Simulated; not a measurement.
# Al₁₁CrGa₁₂As₂₄: single-point calculation (part 3 of 3)

The same run, continued: Al₁₁CrGa₁₂As₂₄ (defect cell, 48 atoms in the cell); DFT, PBE, plane waves, PAW, spin-polarised; cutoff 420 eV, 2×2×2 k-mesh, Gaussian smearing of 0.01 eV, collinear spins. The structure derives from a Materials Project entry. Some settings of this run were made unusual or wrong on purpose.

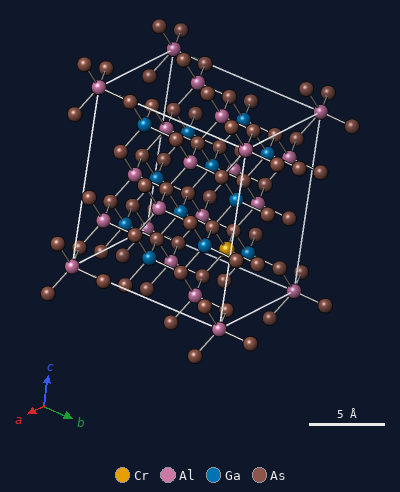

Fig. 1: The structure as given in the input (ball-and-stick view of the cell of the calculation, seen slightly off an axis; bonded neighbours outside the cell are drawn too). An atom can appear more than once, as a periodic image.

**Output, continued**
```
Per-site moments (μB) at R_I (Å): [(2.7913059464856373, 1.0117978143892763), (0.006462861642519439, 1.0211924763854032), (0.0037359558722934046, 1.0237030432224121), (0.0037359558722934, 1.0237030432224123), (0.00022452249614474828, 1.0225871143592447), (-3.128963001725287e-5, 1.0232057000392356), (2.6675441273472167e-5, 1.0228188745419418), (0.0064628616425196055, 1.021192476385403), (0.0002428030752101602, 1.0224783990995954), (0.000224522496144664, 1.0225871143592442), (0.006078099926228302, 1.023279431340002), (0.0060780999262283735, 1.0232794313400027), (0.005670342852245048, 1.0266502939992186), (0.0005510482453369092, 1.0260029595435143), (1.8607760147713102e-5, 1.0262428562559547), (1.8607760147845402e-5, 1.0262428562559542), (0.005713263668513025, 1.026180557037701), (0.0002464446402556473, 1.0257869741001822), (-0.00010816579780409966, 1.0261934566016968), (0.0005510482453371271, 1.0260029595435143), (0.0058585268784354435, 1.026006162702333), (0.0057132636685131915, 1.0261805570377), (0.007519518698327786, 1.0256124353350655), (0.00751951869832777, 1.0256124353350657), (-0.0019381250840016736, 1.0250149243916151), (-0.0028847994483329766, 1.0236946664009865), (-0.0027195426927904775, 1.0234233345155388), (-0.0027195426927904866, 1.0234233345155395), (-0.0005681582261712318, 1.0237634442050487), (-0.006409936440220416, 1.0253999431624021), (-0.0005655158367172564, 1.023803577887686), (-0.002884799448332964, 1.0236946664009858), (-0.05977325437673874, 1.0117978143892763), (-0.0005681582261716645, 1.0237634442050478), (-0.0005562054467648268, 1.0236312696457393), (-0.0005562054467646776, 1.0236312696457397), (-0.0037984015051782437, 1.0225871143592442), (-0.0031069576034947655, 1.0231163636620835), (-0.0018517906509686716, 1.0228188745419424), (-0.00185179065096907, 1.0228188745419418), (-0.053233779599824435, 1.0121398139073976), (-0.009419915384536905, 1.023441406913724), (-0.0019861998287179846, 1.0237030432224121), (-0.0031069576034947403, 1.0231163636620837), (-0.05735255669627418, 1.0145811423177051), (-0.053233779599824047, 1.0121398139073967), (-0.005903167671001104, 1.0224783990995954), (-0.005903167671001368, 1.0224783990995963)]
Free energy (F): -171251.716232 eV
Harris-Foulkes:  -171251.716232 eV  (|F-HF|=2.91e-11)
Internal energy: -171251.716232 eV  (E = F + TS)
E sigma→0 (E₀):  -171251.716232 eV
Entropy (-TS):   -0.000000 eV (-0.000 meV/atom)
Fermi energy:    7.362367 eV
--- Per-component energies (eV) ---
  E_band       = -7551.057361
  E_kinetic    = 4443.944131
  E_local      = -79452.117950  (includes V_loc(G=0)·N_el)
  E_nonlocal   = -10795.186173
  E_hartree    = 40500.134425
  E_xc         = -3294.534780
  E_vxc        = -3078.495050  (∫ρ·V_xc dr)
  E_paw        = -74261.354506  (= ΣΔE_a)
  E_vpaw       = 330.529717  (= ΣTr[D̂ρ^β])
  E_aug_tail   = -0.000886  (compensation charges beyond the density's cutoff)
  E_ewald      = -48392.600493
  E_smearing   = -0.000000  (= −TS)
  E_closure    = 0.000000  (closes the sum)
  Σ components = -171251.716232   (vs F -171251.716232, Δ=0.00e0)
--- Forces (eV/Å), atoms counted from 1 ---
  atom   1  Cr    -0.00000000     0.00023908    -0.00121422
  atom   2  Al     0.00491786    -0.00140564     0.00225109
  atom   3  Al    -0.00309025     0.00116264    -0.00180733
  atom   4  Al     0.00309025     0.00116264    -0.00180733
  atom   5  Al    -0.00064554    -0.00137624    -0.00105272
  atom   6  Al    -0.00000000     0.00036558    -0.00224104
  atom   7  Al     0.00000000    -0.00146795    -0.00293291
  atom   8  Al    -0.00491786    -0.00140564     0.00225109
  atom   9  Al    -0.00000000     0.00254708     0.00186834
  atom  10  Al     0.00064554    -0.00137624    -0.00105272
  atom  11  Al    -0.00126411    -0.00115622     0.00067802
  atom  12  Al     0.00126411    -0.00115622     0.00067802
  atom  13  Ga    -0.00000000     0.00293380    -0.00423479
  atom  14  Ga     0.00195293    -0.00110171    -0.00110576
  atom  15  Ga    -0.00026915    -0.00042276     0.00228661
  atom  16  Ga     0.00026915    -0.00042276     0.00228661
  atom  17  Ga     0.00126781     0.00070338    -0.00067585
  atom  18  Ga    -0.00000000     0.00316969     0.00014994
  atom  19  Ga    -0.00000000     0.00082405    -0.00054347
  atom  20  Ga    -0.00195293    -0.00110171    -0.00110576
  atom  21  Ga     0.00000000    -0.00058102     0.00135181
  atom  22  Ga    -0.00126781     0.00070338    -0.00067585
  atom  23  Ga     0.00027977     0.00157597     0.00160936
  atom  24  Ga    -0.00027977     0.00157597     0.00160936
  atom  25  As     0.00000000    -0.00001253     0.00138455
  atom  26  As    -0.00164732    -0.00227905    -0.00235150
  atom  27  As    -0.00206941    -0.00008634    -0.00004311
  atom  28  As     0.00206941    -0.00008634    -0.00004311
  atom  29  As    -0.00283599    -0.00133265     0.00035489
  atom  30  As     0.00000000    -0.00202518     0.00041349
  atom  31  As     0.00000000    -0.00272740    -0.00002719
  atom  32  As     0.00164732    -0.00227905    -0.00235150
  atom  33  As     0.00000000    -0.00910255     0.00178769
  atom  34  As     0.00283599    -0.00133265     0.00035489
  atom  35  As     0.00076099     0.00309594     0.00060416
  atom  36  As    -0.00076099     0.00309594     0.00060416
  atom  37  As    -0.00000000     0.00475213     0.00282434
  atom  38  As     0.00061996     0.00273043     0.00120775
  atom  39  As    -0.00137329     0.00111608    -0.00119930
  atom  40  As     0.00137329     0.00111608    -0.00119930
  atom  41  As    -0.00163159     0.00152156    -0.00323797
  atom  42  As     0.00000000    -0.00436819     0.00107435
  atom  43  As     0.00000000    -0.00164561     0.00183411
  atom  44  As    -0.00061996     0.00273043     0.00120775
  atom  45  As    -0.00000000     0.00307496     0.00348185
  atom  46  As     0.00163159     0.00152156    -0.00323797
  atom  47  As    -0.00459392    -0.00073239    -0.00000715
  atom  48  As     0.00459392    -0.00073239    -0.00000715
  max |Σ_I F_I| component: 1.95e-6 eV/Å
--- Band table (eV; the first three rows and the last of 8) ---
  k-point 0 ↑: bands = ["-65.5143", "-36.9164", "-36.8809", "-36.8632", "-28.0026", "-28.0013", "-27.9827", "-27.9826", "-27.9825", "-27.9813", ... 129 levels left out ..., "-7.6792", "-7.6776", "-7.6762", "-7.6746", "-7.6714", "-7.6713", "-7.6688", "-7.6662", "-7.6651", "-7.6650", "-7.6630", "-7.6619", "-7.6597", "-7.6577", "-7.6562", "-7.6545", "-7.6514", "-7.6482", "-7.6477", "-7.6460", "-7.6452", "-7.6279", "-7.6265", "-7.6263", "-7.6251", "-7.6248", "-7.6244", "-7.6221", "-7.6220",
      "-7.6204", "-7.6188", "-7.6185", "-7.6177", "-7.6142", "-7.6133", "-7.6111", "-7.6107", "-7.6103", "-7.6072", "-7.6071", "-7.6060", "-7.6031", "-7.6019", "-7.6010", "-7.5995", "-4.7736", "-4.7467", "-4.6813", "-4.6382", "-3.9467", "-3.9193", "-3.8342", "-3.8085", "-3.7290", "-3.7159", "-3.7068", "-3.7028", "-3.6676", "-3.6418", "-3.6132", "-3.5644", "-3.4435", "-3.4011", "-3.2858", "-3.2727", "-3.1336", "-3.1257", "-3.1054", "-3.0799",
      "0.7140", "0.7173", "0.9400", "0.9539", "0.9607", "0.9891", "1.0748", "1.0922", "1.4717", "1.4773", "1.4972", "1.5877", "1.7500", "1.8060", "1.8944", "1.9270", "1.9450", "1.9912", "2.0043", "2.7703", "3.6109", "3.6417", "3.6721", "3.7140", "3.7490", "3.8016", "3.9423", "3.9995", "4.0530", "4.0780", "4.0895", "4.0972", "4.1023", "4.1218", "4.1687", "4.1945", "4.2207", "4.2701", "4.3646", "4.4534",
      "4.4843", "4.5190", "4.5275", "4.5892", "4.6493", "4.7334", "4.7985", "4.8601", "4.9187", "4.9687", "5.0046", "5.0203", "5.0638", "5.0736", "5.1186", "5.1638", "5.2356", "5.2892", "5.3797", "5.5073", "5.5538", "5.6460", "5.6926", "5.7716", "5.8054", "5.8272", "5.8945", "5.9237", "5.9597", "6.0077", "6.1827", "6.1927", "6.3702", "6.4611", "7.1949", "7.3948", "7.4133", "8.7472", "8.8604", "9.1619",
      "9.1786", "9.2023", "9.2426", "9.3006", "9.4352", "9.4972", "9.5117", "9.5521", "9.6474", "9.7566", "9.7792", "9.8778", "9.9244", "9.9521", "9.9557", "10.0559", "10.0862", "10.1010", "10.1376", "10.2258", "10.2385", "10.2635", "10.4003", "10.4294", "10.5960", "10.6796", "10.8052", "10.9041", "10.9651", "10.9745", "11.0138", "11.0481", "11.1545", "11.2363", "11.3270", "11.3545", "11.3789", "11.4128", "11.4829", "11.5209",
      "11.5369", "11.5627", "11.6638", "11.7039", "11.8011", "11.8342", "12.0043", "12.0320", "12.0895", "12.0995", "12.1930"]
  k-point 1 ↑: bands = ["-65.5143", "-36.9164", "-36.8809", "-36.8632", "-28.0026", "-28.0013", "-27.9827", "-27.9826", "-27.9825", "-27.9813", ... 129 levels left out ..., "-7.6793", "-7.6771", "-7.6758", "-7.6751", "-7.6717", "-7.6712", "-7.6702", "-7.6662", "-7.6653", "-7.6643", "-7.6631", "-7.6603", "-7.6586", "-7.6574", "-7.6568", "-7.6556", "-7.6509", "-7.6490", "-7.6477", "-7.6456", "-7.6450", "-7.6281", "-7.6270", "-7.6263", "-7.6249", "-7.6242", "-7.6241", "-7.6220", "-7.6219",
      "-7.6207", "-7.6187", "-7.6184", "-7.6179", "-7.6143", "-7.6134", "-7.6108", "-7.6106", "-7.6105", "-7.6075", "-7.6073", "-7.6065", "-7.6031", "-7.6015", "-7.6008", "-7.5995", "-4.9942", "-4.5422", "-4.4720", "-4.4529", "-4.2664", "-4.1358", "-4.1235", "-3.8052", "-3.7808", "-3.7610", "-3.6460", "-3.6336", "-3.5796", "-3.5539", "-3.5047", "-3.4300", "-3.3843", "-3.3036", "-3.2914", "-3.2699", "-3.2197", "-3.1952", "-3.0943", "-3.0640",
      "0.6344", "0.7366", "0.7401", "0.9199", "0.9467", "0.9525", "1.0628", "1.1833", "1.2297", "1.4426", "1.4949", "1.5868", "1.7523", "1.7782", "1.8014", "1.9434", "2.2703", "2.5613", "2.6574", "2.8182", "3.1587", "3.2746", "3.5333", "3.6005", "3.6431", "3.6510", "3.6969", "3.8029", "3.8200", "3.9083", "3.9588", "3.9857", "4.1037", "4.1251", "4.1413", "4.2860", "4.3283", "4.5912", "4.6386", "4.6559",
      "4.6731", "4.7144", "4.7204", "4.7407", "4.7533", "4.8180", "4.8729", "4.9164", "4.9568", "4.9665", "5.0123", "5.0162", "5.0677", "5.1080", "5.1604", "5.1732", "5.1945", "5.2379", "5.3330", "5.3510", "5.4513", "5.4868", "5.5075", "5.5637", "5.6016", "5.7119", "5.8321", "5.9500", "6.0969", "6.1680", "6.2525", "6.2836", "6.4317", "6.5950", "7.1373", "7.4251", "7.5508", "8.7160", "8.7473", "8.7618",
      "8.9065", "9.0377", "9.2030", "9.2407", "9.4700", "9.4797", "9.5257", "9.5462", "9.5977", "9.7250", "9.7344", "9.7528", "9.8328", "9.8980", "10.0029", "10.1732", "10.2397", "10.2965", "10.3982", "10.4317", "10.6415", "10.6534", "10.7033", "10.7309", "10.7566", "10.8288", "10.9391", "10.9764", "11.0062", "11.0463", "11.0835", "11.1243", "11.1567", "11.1995", "11.2544", "11.2803", "11.3023", "11.3106", "11.3347", "11.3906",
      "11.4949", "11.5874", "11.6605", "11.7177", "11.8240", "11.9891", "12.0034", "12.0370", "12.0569", "12.1135", "12.1340"]
  k-point 2 ↑: bands = ["-65.5143", "-36.9164", "-36.8809", "-36.8632", "-28.0026", "-28.0013", "-27.9827", "-27.9826", "-27.9825", "-27.9813", ... 129 levels left out ..., "-7.6791", "-7.6784", "-7.6762", "-7.6721", "-7.6714", "-7.6707", "-7.6698", "-7.6691", "-7.6654", "-7.6635", "-7.6610", "-7.6597", "-7.6581", "-7.6575", "-7.6565", "-7.6555", "-7.6510", "-7.6492", "-7.6474", "-7.6464", "-7.6449", "-7.6284", "-7.6266", "-7.6257", "-7.6250", "-7.6243", "-7.6240", "-7.6225", "-7.6220",
      "-7.6208", "-7.6195", "-7.6177", "-7.6169", "-7.6145", "-7.6140", "-7.6114", "-7.6108", "-7.6102", "-7.6084", "-7.6067", "-7.6050", "-7.6041", "-7.6023", "-7.6008", "-7.5990", "-5.0320", "-4.5863", "-4.3986", "-4.3535", "-4.3194", "-3.9931", "-3.9774", "-3.9597", "-3.9146", "-3.8831", "-3.7619", "-3.6366", "-3.4993", "-3.4873", "-3.4301", "-3.3430", "-3.3387", "-3.3080", "-3.2924", "-3.2431", "-3.2396", "-3.2108", "-3.1987", "-3.1478",
      "0.7375", "0.7612", "0.7618", "1.0116", "1.0165", "1.0875", "1.1062", "1.3062", "1.4520", "1.4605", "1.5181", "1.5974", "1.6729", "1.6980", "1.7410", "1.7846", "2.0721", "2.3191", "2.5808", "2.8723", "3.0666", "3.1912", "3.3204", "3.3538", "3.4267", "3.4315", "3.5032", "3.5862", "3.6813", "3.8262", "3.8574", "3.9483", "4.0459", "4.1355", "4.3621", "4.3897", "4.5128", "4.5241", "4.5669", "4.6353",
      "4.6976", "4.7543", "4.7657", "4.8155", "4.8828", "4.8828", "4.9357", "4.9437", "5.0191", "5.0546", "5.1178", "5.1715", "5.2006", "5.2393", "5.3129", "5.3324", "5.3953", "5.4295", "5.4653", "5.5140", "5.5624", "5.5913", "5.6423", "5.7574", "5.7825", "5.8040", "5.8150", "5.8662", "6.1036", "6.1413", "6.2744", "6.3588", "6.5512", "6.5941", "7.3300", "7.4384", "7.5147", "8.2147", "8.6439", "8.7100",
      "8.7448", "8.7698", "9.0820", "9.0976", "9.1104", "9.1760", "9.2089", "9.3757", "9.3786", "9.5035", "9.6104", "9.6282", "9.7066", "9.7386", "9.7777", "9.7831", "9.8824", "9.9292", "9.9640", "10.0867", "10.2758", "10.3627", "10.5459", "10.6117", "10.6457", "10.7638", "10.8396", "10.8787", "10.9496", "11.1536", "11.1611", "11.2336", "11.2437", "11.2943", "11.3222", "11.3765", "11.4794", "11.5739", "11.5998", "11.6391",
      "11.6843", "11.7295", "11.7854", "11.8407", "11.9038", "11.9279", "12.0213", "12.0856", "12.1327", "12.2670", "12.2818"]
  k-point 3 ↓: bands = ["-62.4747", "-33.9797", "-33.8850", "-33.8183", "-28.0042", "-28.0023", "-27.9846", "-27.9828", "-27.9827", "-27.9820", ... 129 levels left out ..., "-7.6790", "-7.6777", "-7.6752", "-7.6710", "-7.6696", "-7.6694", "-7.6685", "-7.6676", "-7.6643", "-7.6636", "-7.6619", "-7.6589", "-7.6571", "-7.6571", "-7.6555", "-7.6533", "-7.6500", "-7.6464", "-7.6457", "-7.6442", "-7.6433", "-7.6278", "-7.6263", "-7.6253", "-7.6248", "-7.6242", "-7.6239", "-7.6223", "-7.6214",
      "-7.6205", "-7.6192", "-7.6171", "-7.6163", "-7.6130", "-7.6123", "-7.6099", "-7.6083", "-7.6082", "-7.6059", "-7.6046", "-7.6027", "-7.6018", "-7.5998", "-7.5984", "-7.5963", "-5.0406", "-4.6166", "-4.3769", "-4.3684", "-4.2752", "-4.0321", "-3.9753", "-3.9712", "-3.9100", "-3.8002", "-3.7665", "-3.6446", "-3.6359", "-3.5850", "-3.4566", "-3.4547", "-3.3838", "-3.3254", "-3.2963", "-3.2457", "-3.2250", "-3.2066", "-3.0960", "-3.0934",
      "0.8106", "0.8156", "0.8560", "0.8574", "1.0432", "1.0544", "1.0702", "1.0867", "1.1786", "1.5604", "1.5723", "1.6909", "1.7065", "1.7145", "1.7270", "2.0513", "2.3462", "2.3657", "2.5869", "2.6419", "2.7171", "3.1757", "3.3648", "3.4874", "3.5251", "3.6563", "3.6949", "3.7097", "3.7975", "3.8179", "3.9319", "4.0382", "4.0588", "4.1633", "4.2234", "4.2787", "4.4163", "4.4944", "4.5675", "4.7047",
      "4.7779", "4.7946", "4.8676", "4.9122", "4.9212", "4.9557", "4.9707", "4.9988", "5.0196", "5.0969", "5.1455", "5.1600", "5.1843", "5.2892", "5.3852", "5.4040", "5.5573", "5.5895", "5.6231", "5.6627", "5.6642", "5.6839", "5.7044", "5.7618", "5.8490", "5.8629", "5.9919", "6.0550", "6.0871", "6.4156", "6.4926", "6.5043", "8.2143", "8.4443", "8.4870", "8.5299", "8.7062", "8.7359", "8.7784", "8.8836",
      "8.9356", "8.9884", "9.1010", "9.1934", "9.2599", "9.3655", "9.4366", "9.4408", "9.4841", "9.5325", "9.5496", "9.6100", "9.6340", "9.6590", "9.7533", "9.8062", "9.8618", "10.0159", "10.0806", "10.1549", "10.1631", "10.3154", "10.3780", "10.5263", "10.6982", "10.9141", "11.0678", "11.0867", "11.1086", "11.1745", "11.2657", "11.2727", "11.3434", "11.3773", "11.4019", "11.4423", "11.4885", "11.5242", "11.5483", "11.6507",
      "11.6951", "11.7375", "11.7763", "11.8985", "11.9349", "11.9754", "11.9902", "12.0977", "12.1824", "12.2003", "12.2818"]
```

Run time: the run behind this (48 atoms in its input) took 4.9 min of wall time on 4 threads of Intel Xeon 6975P-C (Granite Rapids), with a peak memory of 7.1 GiB. The command was `dft run input.yaml --threads 4 --pin off --max-ram 10240MiB --backend cpu --events-out ev --progress --plain --runs-dir out`. The host was shared, so the time is rough. The program was a development build.
